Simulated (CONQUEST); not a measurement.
## PbO: geometry relaxation (part 2 of 3)

The same run, continued: PbO (P1, 4 atoms in the cell); Kohn-Sham DFT of a periodic cell, AM05, PseudoDojo NC PBEsol, no spin polarisation (CONQUEST 1.3); 3×3×3 k-mesh, fermi-dirac of 0.2 eV. The structure derives from an entry of the Crystallography Open Database. The settings are looser than a standard set-up, so the numbers are not reference values.

Geometry of the input (Å; fractional positions):
```
3.9900  0.0000  0.0000
0.0000  3.9900  0.0000
0.0000  0.0000  5.0100
Pb 0.0497  0.4992  0.2704
Pb 0.4982  0.9677  0.7335
O  0.5009  0.4669  0.0175
O  0.9844  0.9914  0.9916
```

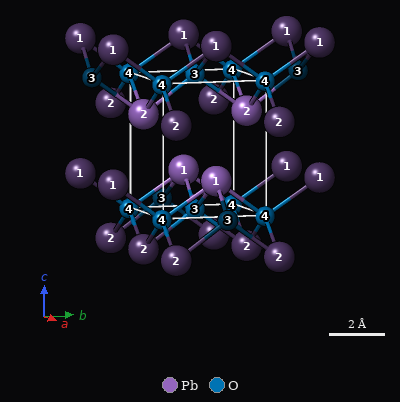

Fig. 1: The structure as given in the input (ball-and-stick view of the cell of the calculation, seen slightly off an axis; neighbours outside the cell are drawn fainter; atoms are numbered from 1 in the order of the input).

Output, continued:
```
      safemin_cell: seeking bracketing triplet of points

          Harris-Foulkes Energy            :      -173.187412426256145 Ha
          Free Energy (E-TS)               :      -173.187650864052443 Ha
          Harris-Foulkes Energy            :      -173.187315628142073 Ha
          Free Energy (E-TS)               :      -173.187598959700011 Ha
          Harris-Foulkes Energy            :      -173.187205443782744 Ha
          Free Energy (E-TS)               :      -173.187459602843347 Ha
          Harris-Foulkes Energy            :      -173.187187743353547 Ha
          Free Energy (E-TS)               :      -173.187447769183763 Ha
          Harris-Foulkes Energy            :      -173.187187479723065 Ha
          Free Energy (E-TS)               :      -173.187447850436001 Ha
          Harris-Foulkes Energy            :      -173.187187284496702 Ha
          Free Energy (E-TS)               :      -173.187447641192961 Ha
          Harris-Foulkes Energy            :      -173.187187299803099 Ha
          Free Energy (E-TS)               :      -173.187447669721820 Ha
      PulayMixSC: Reached SCF tolerance of  0.60124E-07 after      7 iterations
      | Number of electrons      =        40.000028
      | GS Energy as E-(1/2)TS   =      -173.187317484762474 Ha
      | Free Energy as E-TS      =      -173.187447669721820 Ha
      |* Harris-Foulkes energy   =      -173.187187299803099 Ha
      |* DFT total energy        =      -173.187187299786984 Ha
      get_E_and_F: Change in energy during last step of electronic optimisation: -0.15306E-07
          Harris-Foulkes Energy            :      -173.186199258782096 Ha
          Free Energy (E-TS)               :      -173.186440300693391 Ha
          Harris-Foulkes Energy            :      -173.186161754767255 Ha
          Free Energy (E-TS)               :      -173.186423898220255 Ha
          Harris-Foulkes Energy            :      -173.186137150426759 Ha
          Free Energy (E-TS)               :      -173.186386472158489 Ha
          Harris-Foulkes Energy            :      -173.186131511876908 Ha
          Free Energy (E-TS)               :      -173.186383508101073 Ha
          Harris-Foulkes Energy            :      -173.186131160795071 Ha
          Free Energy (E-TS)               :      -173.186383296833213 Ha
          Harris-Foulkes Energy            :      -173.186131389423593 Ha
          Free Energy (E-TS)               :      -173.186383496021165 Ha
          Harris-Foulkes Energy            :      -173.186131397975799 Ha
          Free Energy (E-TS)               :      -173.186383511034734 Ha
      PulayMixSC: Reached SCF tolerance of  0.20441E-07 after      7 iterations
      | Number of electrons      =        40.000027
      | GS Energy as E-(1/2)TS   =      -173.186257454505267 Ha
      | Free Energy as E-TS      =      -173.186383511034734 Ha
      |* Harris-Foulkes energy   =      -173.186131397975799 Ha
      |* DFT total energy        =      -173.186131397975089 Ha
      get_E_and_F: Change in energy during last step of electronic optimisation: -0.85522E-08

      safemin_cell: Interpolating minimum

          Harris-Foulkes Energy            :      -173.187666488174358 Ha
          Free Energy (E-TS)               :      -173.187966204226655 Ha
          Harris-Foulkes Energy            :      -173.187688739973339 Ha
          Free Energy (E-TS)               :      -173.187935373549436 Ha
          Harris-Foulkes Energy            :      -173.187488953364493 Ha
          Free Energy (E-TS)               :      -173.187767842018417 Ha
          Harris-Foulkes Energy            :      -173.187485214332867 Ha
          Free Energy (E-TS)               :      -173.187757471973015 Ha
          Harris-Foulkes Energy            :      -173.187485150080136 Ha
          Free Energy (E-TS)               :      -173.187757078061622 Ha
          Harris-Foulkes Energy            :      -173.187485316221995 Ha
          Free Energy (E-TS)               :      -173.187757332901384 Ha
          Harris-Foulkes Energy            :      -173.187485297474268 Ha
          Free Energy (E-TS)               :      -173.187757297537701 Ha
      PulayMixSC: Reached SCF tolerance of  0.39711E-07 after      7 iterations
      | Number of electrons      =        40.000031
      | GS Energy as E-(1/2)TS   =      -173.187621297505984 Ha
      | Free Energy as E-TS      =      -173.187757297537701 Ha
      |* Harris-Foulkes energy   =      -173.187485297474268 Ha
      |* DFT total energy        =      -173.187485297463809 Ha

      force: Forces on atoms (Ha/a0)
      force:  Atom   X              Y              Z
      force:     1  -0.0264785228  -0.0074612123  -0.0151426562
      force:     2   0.0048055512   0.0051701894   0.0232207369
      force:     3   0.0099658256   0.0058309165  -0.0084633368
      force:     4   0.0111703018  -0.0045315168  -0.0001164227

      force: Maximum force :        0.02647852(Ha/a0) on atom         1 in x direction
      force: Force Residual:        0.02193956 Ha/a0
      force: Total stress:         -0.51432675    -0.38711770     0.59337260 GPa
      force: Average pressure:      0.10269062 GPa

      get_E_and_F: Change in energy during last step of electronic optimisation:  0.18748E-07
      safemin_cell: exit after    3 iterations with enthalpy     -173.1874852975 Ha

    cell_cg_run: simulation cell dimensions:
           7.88309 a0 x      7.41269 a0 x      9.19848 a0

    GeomOpt - Iter:    2 MaxStr:   0.59337260 GPa H:    -173.18748530 Ha dH:  -0.00042808Ha

    Maximum stress:                0.59337260 GPa
    Stress tolerance:              0.20000000 GPa
    Change in stress:              1.38119563 GPa
    Enthalpy change:              -0.00042808 Ha
    Enthalpy tolerance:            0.00001000 Ha

      safemin_cell: seeking bracketing triplet of points

          Harris-Foulkes Energy            :      -173.187532546354760 Ha
          Free Energy (E-TS)               :      -173.187803212863344 Ha
          Harris-Foulkes Energy            :      -173.187530733581553 Ha
          Free Energy (E-TS)               :      -173.187802601322943 Ha
          Harris-Foulkes Energy            :      -173.187532544494729 Ha
          Free Energy (E-TS)               :      -173.187802679677418 Ha
          Harris-Foulkes Energy            :      -173.187531110590186 Ha
          Free Energy (E-TS)               :      -173.187802323007645 Ha
          Harris-Foulkes Energy            :      -173.187531233923352 Ha
          Free Energy (E-TS)               :      -173.187802511818091 Ha
          Harris-Foulkes Energy            :      -173.187530947889655 Ha
          Free Energy (E-TS)               :      -173.187802255115855 Ha
      PulayMixSC: Reached SCF tolerance of  0.55024E-07 after      6 iterations
      | Number of electrons      =        40.000029
      | GS Energy as E-(1/2)TS   =      -173.187666601502741 Ha
      | Free Energy as E-TS      =      -173.187802255115855 Ha
      |* Harris-Foulkes energy   =      -173.187530947889655 Ha
      |* DFT total energy        =      -173.187530947880191 Ha
      get_E_and_F: Change in energy during last step of electronic optimisation:  0.28603E-06
          Harris-Foulkes Energy            :      -173.187546890293675 Ha
          Free Energy (E-TS)               :      -173.187817828099327 Ha
          Harris-Foulkes Energy            :      -173.187545831394743 Ha
          Free Energy (E-TS)               :      -173.187817431379329 Ha
          Harris-Foulkes Energy            :      -173.187547546226313 Ha
          Free Energy (E-TS)               :      -173.187818295178175 Ha
          Harris-Foulkes Energy            :      -173.187546528894387 Ha
          Free Energy (E-TS)               :      -173.187817760034960 Ha
          Harris-Foulkes Energy            :      -173.187546574698558 Ha
          Free Energy (E-TS)               :      -173.187817832630287 Ha
          Harris-Foulkes Energy            :      -173.187546245740037 Ha
          Free Energy (E-TS)               :      -173.187817518201996 Ha
      PulayMixSC: Reached SCF tolerance of  0.28227E-07 after      6 iterations
      | Number of electrons      =        40.000029
      | GS Energy as E-(1/2)TS   =      -173.187681881971002 Ha
      | Free Energy as E-TS      =      -173.187817518201996 Ha
      |* Harris-Foulkes energy   =      -173.187546245740037 Ha
      |* DFT total energy        =      -173.187546245737195 Ha
      get_E_and_F: Change in energy during last step of electronic optimisation:  0.32896E-06
          Harris-Foulkes Energy            :      -173.187564851542760 Ha
          Free Energy (E-TS)               :      -173.187835257127631 Ha
          Harris-Foulkes Energy            :      -173.187563484065095 Ha
          Free Energy (E-TS)               :      -173.187834861981344 Ha
          Harris-Foulkes Energy            :      -173.187564737955597 Ha
          Free Energy (E-TS)               :      -173.187834808995433 Ha
          Harris-Foulkes Energy            :      -173.187564085681174 Ha
          Free Energy (E-TS)               :      -173.187834907587842 Ha
          Harris-Foulkes Energy            :      -173.187563761646686 Ha
          Free Energy (E-TS)               :      -173.187834614914010 Ha
          Harris-Foulkes Energy            :      -173.187563862488105 Ha
          Free Energy (E-TS)               :      -173.187834752328314 Ha
      PulayMixSC: Reached SCF tolerance of  0.39740E-07 after      6 iterations
      | Number of electrons      =        40.000028
      | GS Energy as E-(1/2)TS   =      -173.187699307408224 Ha
      | Free Energy as E-TS      =      -173.187834752328314 Ha
      |* Harris-Foulkes energy   =      -173.187563862488105 Ha
      |* DFT total energy        =      -173.187563862483955 Ha
      get_E_and_F: Change in energy during last step of electronic optimisation: -0.10084E-06
          Harris-Foulkes Energy            :      -173.187577104208060 Ha
          Free Energy (E-TS)               :      -173.187848492130371 Ha
          Harris-Foulkes Energy            :      -173.187574746941664 Ha
          Free Energy (E-TS)               :      -173.187847593075617 Ha
          Harris-Foulkes Energy            :      -173.187576752559266 Ha
          Free Energy (E-TS)               :      -173.187847619053713 Ha
          Harris-Foulkes Energy            :      -173.187575097138165 Ha
          Free Energy (E-TS)               :      -173.187847074400679 Ha
          Harris-Foulkes Energy            :      -173.187575201408833 Ha
          Free Energy (E-TS)               :      -173.187847239249692 Ha
          Harris-Foulkes Energy            :      -173.187575362101256 Ha
          Free Energy (E-TS)               :      -173.187847457999169 Ha
      PulayMixSC: Reached SCF tolerance of  0.56748E-07 after      6 iterations
      | Number of electrons      =        40.000027
      | GS Energy as E-(1/2)TS   =      -173.187711410050213 Ha
      | Free Energy as E-TS      =      -173.187847457999169 Ha
      |* Harris-Foulkes energy   =      -173.187575362101256 Ha
      |* DFT total energy        =      -173.187575362092986 Ha
      get_E_and_F: Change in energy during last step of electronic optimisation: -0.16069E-06
          Harris-Foulkes Energy            :      -173.187565770637860 Ha
          Free Energy (E-TS)               :      -173.187838285110786 Ha
          Harris-Foulkes Energy            :      -173.187561571237097 Ha
          Free Energy (E-TS)               :      -173.187836291794213 Ha
          Harris-Foulkes Energy            :      -173.187564563301947 Ha
          Free Energy (E-TS)               :      -173.187836256309339 Ha
          Harris-Foulkes Energy            :      -173.187562109813086 Ha
          Free Energy (E-TS)               :      -173.187835470626283 Ha
          Harris-Foulkes Energy            :      -173.187562256322451 Ha
          Free Energy (E-TS)               :      -173.187835705203980 Ha
          Harris-Foulkes Energy            :      -173.187562113486138 Ha
          Free Energy (E-TS)               :      -173.187835647156561 Ha
      PulayMixSC: Reached SCF tolerance of  0.90134E-07 after      6 iterations
      | Number of electrons      =        40.000026
      | GS Energy as E-(1/2)TS   =      -173.187698880321335 Ha
      | Free Energy as E-TS      =      -173.187835647156561 Ha
      |* Harris-Foulkes energy   =      -173.187562113486138 Ha
      |* DFT total energy        =      -173.187562113462491 Ha
      get_E_and_F: Change in energy during last step of electronic optimisation:  0.14284E-06

      safemin_cell: Interpolating minimum

          Harris-Foulkes Energy            :      -173.187576591400386 Ha
          Free Energy (E-TS)               :      -173.187849772492655 Ha
          Harris-Foulkes Energy            :      -173.187577226581652 Ha
          Free Energy (E-TS)               :      -173.187848545048269 Ha
          Harris-Foulkes Energy            :      -173.187574823852145 Ha
          Free Energy (E-TS)               :      -173.187848701611983 Ha
          Harris-Foulkes Energy            :      -173.187575438455070 Ha
          Free Energy (E-TS)               :      -173.187847860905606 Ha
          Harris-Foulkes Energy            :      -173.187575707488378 Ha
          Free Energy (E-TS)               :      -173.187848063925173 Ha
          Harris-Foulkes Energy            :      -173.187575888590004 Ha
          Free Energy (E-TS)               :      -173.187848178978669 Ha
      PulayMixSC: Reached SCF tolerance of  0.78277E-07 after      6 iterations
      | Number of electrons      =        40.000028
      | GS Energy as E-(1/2)TS   =      -173.187712033784322 Ha
      | Free Energy as E-TS      =      -173.187848178978669 Ha
      |* Harris-Foulkes energy   =      -173.187575888590004 Ha
      |* DFT total energy        =      -173.187575888572496 Ha

      force: Forces on atoms (Ha/a0)
      force:  Atom   X              Y              Z
      force:     1  -0.0258947794  -0.0075004839  -0.0145563828
      force:     2   0.0051178109   0.0052955398   0.0226308566
      force:     3   0.0093657268   0.0051691441  -0.0081507967
      force:     4   0.0103676316  -0.0040542751  -0.0003134038

      force: Maximum force :        0.02589478(Ha/a0) on atom         1 in x direction
      force: Force Residual:        0.02127188 Ha/a0
      force: Total stress:          0.25872167     0.30198964     0.54944397 GPa
      force: Average pressure:     -0.37005176 GPa

      get_E_and_F: Change in energy during last step of electronic optimisation: -0.18110E-06
      safemin_cell: exit after    6 iterations with enthalpy     -173.1875758886 Ha

    cell_cg_run: simulation cell dimensions:
           7.93345 a0 x      7.45059 a0 x      9.14038 a0

    GeomOpt - Iter:    3 MaxStr:   0.54944397 GPa H:    -173.18757589 Ha dH:  -0.00009059Ha

    Maximum stress:                0.54944397 GPa
    Stress tolerance:              0.20000000 GPa
    Change in stress:              0.11128885 GPa
    Enthalpy change:              -0.00009059 Ha
    Enthalpy tolerance:            0.00001000 Ha

      safemin_cell: seeking bracketing triplet of points

          Harris-Foulkes Energy            :      -173.187601867416902 Ha
          Free Energy (E-TS)               :      -173.187860588253727 Ha
          Harris-Foulkes Energy            :      -173.187588441773300 Ha
          Free Energy (E-TS)               :      -173.187859018667552 Ha
          Harris-Foulkes Energy            :      -173.187587319127715 Ha
          Free Energy (E-TS)               :      -173.187850902989766 Ha
          Harris-Foulkes Energy            :      -173.187585440349835 Ha
          Free Energy (E-TS)               :      -173.187850481933566 Ha
          Harris-Foulkes Energy            :      -173.187585291940962 Ha
          Free Energy (E-TS)               :      -173.187850413190176 Ha
          Harris-Foulkes Energy            :      -173.187585247274569 Ha
          Free Energy (E-TS)               :      -173.187850348822110 Ha
          Harris-Foulkes Energy            :      -173.187585253743038 Ha
          Free Energy (E-TS)               :      -173.187850360453439 Ha
      PulayMixSC: Reached SCF tolerance of  0.11435E-07 after      7 iterations
      | Number of electrons      =        40.000028
      | GS Energy as E-(1/2)TS   =      -173.187717807098238 Ha
      | Free Energy as E-TS      =      -173.187850360453439 Ha
      |* Harris-Foulkes energy   =      -173.187585253743038 Ha
      |* DFT total energy        =      -173.187585253743208 Ha
      get_E_and_F: Change in energy during last step of electronic optimisation: -0.64685E-08
          Harris-Foulkes Energy            :      -173.187540733583717 Ha
          Free Energy (E-TS)               :      -173.187799430398172 Ha
          Harris-Foulkes Energy            :      -173.187534768002820 Ha
          Free Energy (E-TS)               :      -173.187799087056362 Ha
          Harris-Foulkes Energy            :      -173.187536115886502 Ha
          Free Energy (E-TS)               :      -173.187797023875476 Ha
          Harris-Foulkes Energy            :      -173.187535143907979 Ha
          Free Energy (E-TS)               :      -173.187796763002922 Ha
          Harris-Foulkes Energy            :      -173.187535259531842 Ha
          Free Energy (E-TS)               :      -173.187796921167177 Ha
          Harris-Foulkes Energy            :      -173.187535232557963 Ha
          Free Energy (E-TS)               :      -173.187796882174922 Ha
      PulayMixSC: Reached SCF tolerance of  0.62038E-07 after      6 iterations
      | Number of electrons      =        40.000028
      | GS Energy as E-(1/2)TS   =      -173.187666057366442 Ha
      | Free Energy as E-TS      =      -173.187796882174922 Ha
      |* Harris-Foulkes energy   =      -173.187535232557963 Ha
      |* DFT total energy        =      -173.187535232542245 Ha
      get_E_and_F: Change in energy during last step of electronic optimisation:  0.26974E-07

      safemin_cell: Interpolating minimum

          Harris-Foulkes Energy            :      -173.187602678897576 Ha
          Free Energy (E-TS)               :      -173.187876906734118 Ha
          Harris-Foulkes Energy            :      -173.187612950924859 Ha
          Free Energy (E-TS)               :      -173.187875521993845 Ha
          Harris-Foulkes Energy            :      -173.187598625583519 Ha
          Free Energy (E-TS)               :      -173.187867942118714 Ha
          Harris-Foulkes Energy            :      -173.187599274185089 Ha
          Free Energy (E-TS)               :      -173.187867185794943 Ha
          Harris-Foulkes Energy            :      -173.187599444670639 Ha
          Free Energy (E-TS)               :      -173.187867285413006 Ha
          Harris-Foulkes Energy            :      -173.187599489120487 Ha
          Free Energy (E-TS)               :      -173.187867353162034 Ha
          Harris-Foulkes Energy            :      -173.187599484249176 Ha
          Free Energy (E-TS)               :      -173.187867343897040 Ha
      PulayMixSC: Reached SCF tolerance of  0.11166E-07 after      7 iterations
      | Number of electrons      =        40.000028
      | GS Energy as E-(1/2)TS   =      -173.187733414073108 Ha
      | Free Energy as E-TS      =      -173.187867343897040 Ha
      |* Harris-Foulkes energy   =      -173.187599484249176 Ha
      |* DFT total energy        =      -173.187599484248665 Ha

      force: Forces on atoms (Ha/a0)
      force:  Atom   X              Y              Z
      force:     1  -0.0264543078  -0.0076525727  -0.0133235988
      force:     2   0.0051782502   0.0051435827   0.0214091148
      force:     3   0.0098409573   0.0052230899  -0.0081397882
      force:     4   0.0105464016  -0.0041402060  -0.0005152062

      force: Maximum force :        0.02645431(Ha/a0) on atom         1 in x direction
      force: Force Residual:        0.02101515 Ha/a0
      force: Total stress:         -0.16516646    -0.15534053     0.10785591 GPa
      force: Average pressure:      0.07088369 GPa
```

Hardware: one thread of Intel Xeon Platinum 8488C (Sapphire Rapids). Launch command: `OMP_NUM_THREADS=1 Conquest`.
